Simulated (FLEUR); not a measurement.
# Sb: 7 runs along one coordinate

System: Sb (2 atoms in the cell).
Method: Kohn-Sham DFT of a periodic cell, PBE, all-electron, no spin polarisation (FLEUR MaX-R8.1 (later development tree)).

The 7 runs differ only in the geometry, by an even scaling of the cell at fixed fractional positions. The structure derives from an entry of the Crystallography Open Database.

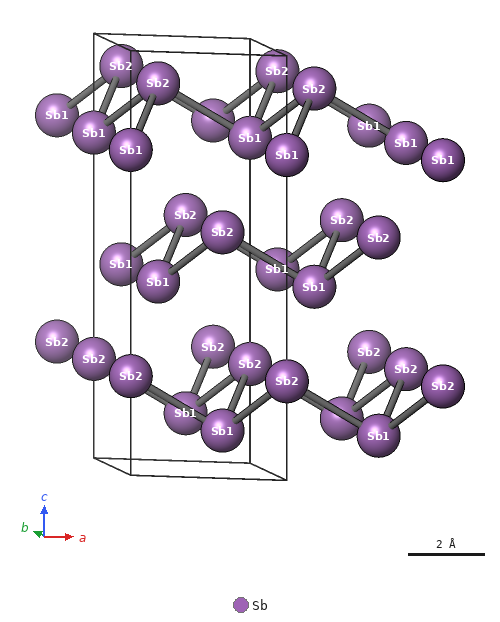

Figure 1. The structure of run 4 (ball-and-stick view of the cell 3 times as large as that of the calculation, set on its symmetry axes, repeated 2 × 2 × 1, seen slightly off an axis; atoms are numbered from 1 in the order of the input).

## Input of run 4
```
<?xml version="1.0" encoding="UTF-8" standalone="no"?>
<fleurInput fleurInputVersion="0.39">
   <comment>
      Sb                                                                                                  
   </comment>
   <calculationSetup>
      <cutoffs Kmax="4.1" Gmax="12.7" GmaxXC="12.7" numbands="0"/>
      <scfLoop itmax="60" minDistance="0.00001" maxIterBroyd="15" imix="Anderson" alpha="0.05" precondParam="0.0" spinf="2.0" sdNocoIR="T"/>
      <coreElectrons ctail="T" frcor="F" kcrel="0" coretail_lmax="0"/>
      <xcFunctional name="pbe" relativisticCorrections="F"/>
      <magnetism jspins="1"/>
      <soc l_soc="F" theta="0.0" phi="0.0" spav="F"/>
      <expertModes spex="0" secvar="F"/>
      <geometryOptimization l_f="T" forcealpha="1.0" forcemix="BFGS" epsdisp="0.0005" epsforce="0.0002"/>
      <ldaU l_linMix="F" mixParam="0.05" spinf="1.0"/>
   </calculationSetup>
   <cell>
      <bzIntegration valenceElectrons="42.0" mode="hist" fermiSmearingEnergy="0.00183747">
         <kPointListSelection listName="default-1"/>
         <!-- k-points included here -->
         <xi:include xmlns:xi="http://www.w3.org/2001/XInclude" href="kpts.xml"> </xi:include>
      </bzIntegration>
      <!-- symmetry operations included here -->
      <xi:include xmlns:xi="http://www.w3.org/2001/XInclude" href="sym.xml"> </xi:include>
      <bulkLattice scale="1.0">
         <bravaisMatrix>
            <row-1>    4.0708480176133195     2.3503051988212298     7.1015907762468000</row-1>
            <row-2>   -4.0708480176133195     2.3503051988212298     7.1015907762468000</row-2>
            <row-3>    0.0000000000000000    -4.7006103976424596     7.1015907762468000</row-3>
         </bravaisMatrix>
      </bulkLattice>
   </cell>
   <atomSpecies>
      <species name="Antimony (Sb)" element="Sb" atomicNumber="51">
         <mtSphere radius="2.47" gridPoints="843" logIncrement="0.015"/>
         <atomicCutoffs lmax="10" lnonsphr="8"/>
         <electronConfig flipSpins="F">
            <coreConfig>(1s1/2) (2s1/2) (2p1/2) (2p3/2) (3s1/2) (3p1/2) (3p3/2) (4s1/2) (3d3/2) (3d5/2)</coreConfig>
            <valenceConfig>(4p1/2) (4p3/2) (5s1/2) (4d3/2) (4d5/2) (5p1/2) (5p3/2)</valenceConfig>
            <stateOccupation state="(5p1/2)" spinUp="0.500000" spinDown="0.500000"/>
            <stateOccupation state="(5p3/2)" spinUp="1.000000" spinDown="1.000000"/>
         </electronConfig>
         <energyParameters s="5" p="5" d="5" f="4"/>
         <lo type="SCLO" l="1" n="4" eDeriv="0"/>
         <lo type="SCLO" l="1" n="4" eDeriv="1"/>
         <lo type="SCLO" l="2" n="4" eDeriv="0"/>
         <lo type="SCLO" l="2" n="4" eDeriv="1"/>
         <lo type="SCLO" l="0" n="5" eDeriv="2"/>
         <lo type="SCLO" l="3" n="4" eDeriv="2"/>
      </species>
   </atomSpecies>
   <atomGroups>
      <atomGroup species="Antimony (Sb)">
         <relPos label="                   1">-.2334900000 -.2334900000 -.2334900000</relPos>
         <relPos label="                   2">.2334900000 .2334900000 .2334900000</relPos>
         <force calculate="T" relaxXYZ="TTT"/>
      </atomGroup>
   </atomGroups>
   <output dos="F" band="F" slice="F">
      <checks vchk="F" cdinf="F"/>
      <bandDOS minEnergy="-.5*Htr" maxEnergy="0.5*Htr" sigma="0.015" storeEVData="T"/>
      <vacuumDOS vacdos="F" integ="F" star="F" nstars="0" locx1="0.0" locy1="0.0" locx2="0.0" locy2="0.0" nstm="0" tworkf="0.0"/>
      <unfoldingBand unfoldBand="F" supercellX="1" supercellY="1" supercellZ="1"/>
      <plotting iplot="0" polar="F">
         <plot TwoD="T" vec1="  1.0  0.0  0.0" vec2="  0.0  1.0  0.0" vec3="  0.0  0.0  1.0" zero="  0.0  0.0  0.0" file="plot"/>
      </plotting>
      <chargeDensitySlicing numkpt="0" minEigenval="0.0" maxEigenval="0.0" nnne="0" pallst="F"/>
      <specialOutput eonly="F"/>
      <moessbauerParams electricFieldGradient="T" isomerShift="T" coreHyperfine="T" valenceHyperfine="T"/>
      <magneticCircularDichroism mcd="F" energyLo="-10.0" energyUp="0.0"/>
   </output>
  <!-- We include the file relax.xml here to enable relaxations (see documentation) -->
  <xi:include xmlns:xi="http://www.w3.org/2001/XInclude" href="relax.xml"> <xi:fallback/> </xi:include>
</fleurInput>
```

Command:
```bash
inpgen -f crystal.txt -profile fastHighL; fleur_MPI
```

Lattice vectors (Å) and fractional positions of run 4:
```
   2.154200    1.243728    3.758000
  -2.154200    1.243728    3.758000
   0.000000   -2.487456    3.758000
Sb  0.766510  0.766510  0.766510
Sb  0.233490  0.233490  0.233490
```

Run 6 has the same physical settings and fractional positions; its lattice vectors (Å) are:
```
   2.182548    1.260095    3.807453
  -2.182548    1.260095    3.807453
   0.000000   -2.520189    3.807453
```

## Results, with one run withheld

| run | volume per atom (Å³) | free energy per atom, from the lowest run given (meV) |
| --- | --- | --- |
| 1 | 28.393 | 65.62 |
| 2 | 28.998 | 41.98 |
| 3 | 29.602 | 24.15 |
| 4 | 30.206 | 11.54 |
| 5 | 30.810 | 3.64 |
| 6 | 31.414 | ? |
| 7 | 32.018 | 0.00 |

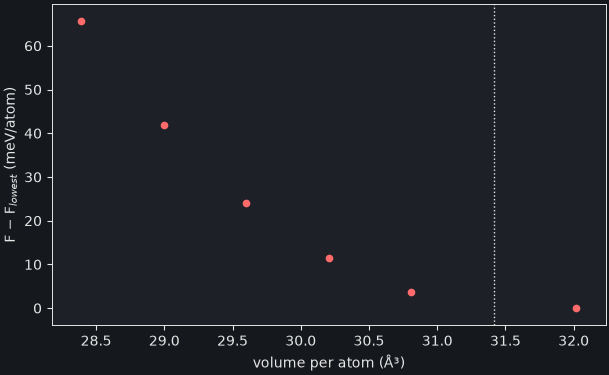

Figure 2. Free energy per atom of the runs given; the dotted line marks run 6.

Fit the runs given and predict run 6.

A cubic polynomial in V^(−2/3) (the Birch–Murnaghan form), fitted to the 6 runs given, misses them by at most 0.01 meV per atom. With x = V^(−2/3) − 0.10365 Å⁻², it reads F = 15.947 + 8665.9 x + 1.1531e+06 x² + 2.8585e+06 x³ (meV per atom). At run 6 it gives −0.08 meV per atom, and the run itself gives −0.06. The fit has its minimum at 31.700 Å³ per atom, where V d²F/dV² gives 50.2 GPa. Cell shape and fractional positions are held, so this is the stiffness under even scaling; the relaxed bulk modulus wasn't computed.

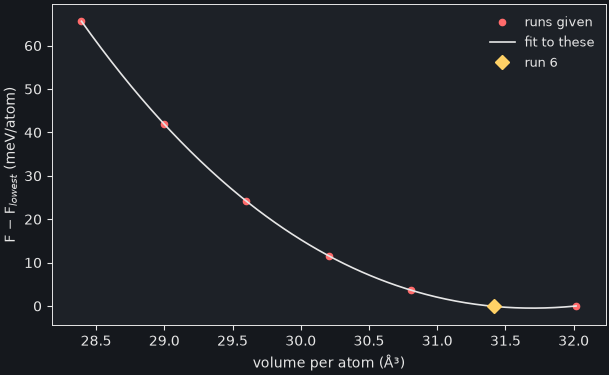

Figure 3. The fit and the withheld run.

## Output (run 6)
```
Welcome to FLEUR        (www.flapw.de)
      MaX-Release 8.1          (www.max-centre.eu)

 ========== k-point set info ==========
 Selected k-point list: default-1
 k-point list type: mesh
 8 x 8 x 8
 Number of k points: 65

 ------------Calculation Setup---------------------------
 Number of MPI-tasks      :            1
 Number of PE/node        :            1
 Number of OMP-threads    :            1
 Most efficient MPI parallelization for:
           1           5          13          65
 Additional eigenvalue parallelization possible
 Number of basis functions:          592
 Approximate size of matrices (H+S) per k-point:         0.005 GB
 --------------------------------------------------------

 Iteration:     1   Distance:       4.78551706 me/bohr^3

 Iteration:     2   Distance:       4.49506084 me/bohr^3

 Iteration:     3   Distance:       1.39063916 me/bohr^3

 Iteration:     4   Distance:       0.25759087 me/bohr^3

 Iteration:     5   Distance:       0.24351915 me/bohr^3

 Iteration:     6   Distance:       0.04753535 me/bohr^3

 Iteration:     7   Distance:       0.00971317 me/bohr^3

 Iteration:     8   Distance:       0.00745751 me/bohr^3

 Iteration:     9   Distance:       0.00082445 me/bohr^3

 Iteration:    10   Distance:       0.00042476 me/bohr^3

 Iteration:    11   Distance:       0.00008602 me/bohr^3

 Iteration:    12   Distance:       0.00001449 me/bohr^3

 Iteration:    13   Distance:       0.00001226 me/bohr^3

 Iteration:    14   Distance:       0.00000161 me/bohr^3

 ********************************************************************
 Run finished successfully
 Stop message:
   all done
 ********************************************************************
```

Wall-clock times with 2 atoms in the input: PBE equation of state (6 runs), 68 to 81 s each; PBE single point, 2 min. They ran on one thread of Arm Neoverse V2. The times give a sense of scale, and aren't a controlled comparison. The hosts were shared, so the times are rough.
